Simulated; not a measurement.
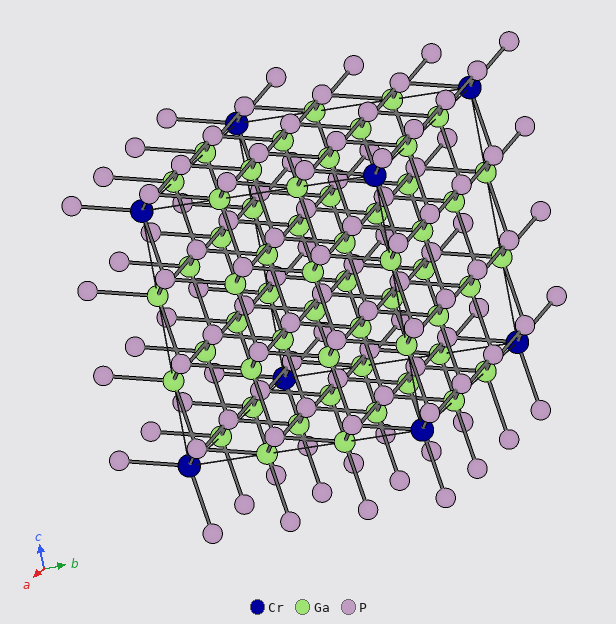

View slightly off an axis, drawn as a ball-and-stick model. The wireframe shows the simulation cell. Some neighbours outside the box are added.

The composition is CrGa26P27.

> Give the coordination environment of Cr.

Each Cr has four P in a tetrahedral arrangement.

> What does the coordination shell of Ga look like?

Four P in a tetrahedral arrangement.

> What is the topology of the bonding, in broad terms?

The bonds build a three-dimensional framework.

Provenance: a structure as deposited in the Crystallography Open Database, repeated into a supercell with a point defect put in. Earlier steps of the study may have refined or changed the cell and positions. The program was used for an electronic-structure calculation on it.

Cost: a run of the calculation behind this (54 atoms in its input) took 97 s of wall time on 4 threads of Arm Neoverse V2, with a peak memory of 6 GiB. The host was shared, and the program was a development build.
